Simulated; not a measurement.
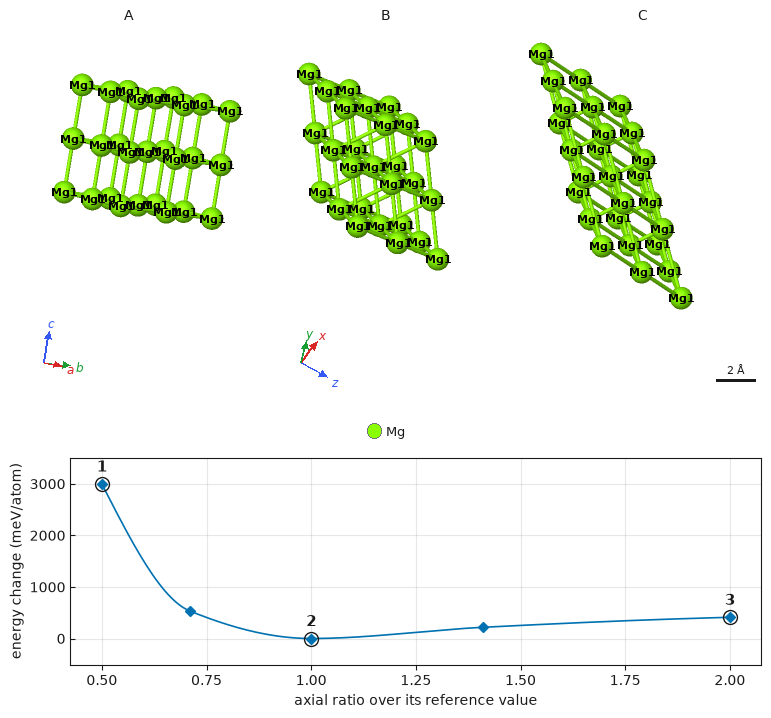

Energy scan for a crystal of Mg (Im-3m), in which the ratio of the cell's length along [111] to its lengths across, counted as 1 for the reference, is changed at fixed volume (a trigonal path), with the atoms kept at their fractional coordinates. x, y and z are the Cartesian axes of the input. The frames are shuffled; the numbered points of the plot belong to them. A ball-and-stick model of the cell of the calculation, repeated 2 × 2 × 2 with one cell outlined, seen slightly off an axis.

The calculation used DFT LDA, scalar-relativistic, plane waves, PAW. Set-up: plane-wave cutoff 420 eV; k-point mesh 20 × 20 × 20; occupations gaussian; smearing width 0.15 eV; no spin polarisation. Energies (free energies at the smearing named) are counted from the cell as listed in its source, which wasn't relaxed.

### Match the frames to the points.

Point 1 is frame C (the relative ratio 0.50, 2996 meV/atom); 2 is frame B (the relative ratio 1.00, 0 meV/atom); 3 is frame A (the relative ratio 2.00, 411 meV/atom). The lowest computed point lies at the relative ratio 1.00 (0 meV/atom). At the ends of the scan the energy is 2996 meV/atom (0.50) and 411 meV/atom (2.00). The unrelaxed reference is under a pressure of −1.2 GPa. The distortion takes the space group from Im-3m to R-3m, except for Pm-3m at 2.00. At the relative ratio 2.00 the cell of the drawing goes a 3.071 → 2.814 Å, b 3.071 → 2.814 Å, c 3.071 → 2.814 Å, α 109.5° → 90.0°, β 109.5° → 90.0°, γ 109.5° → 90.0°.

Cost: 5 of the runs behind this (LDA single point) took 2.9 to 11 s of wall time each (median 8.2 s), on one thread (processor not recorded). The program was a development build.
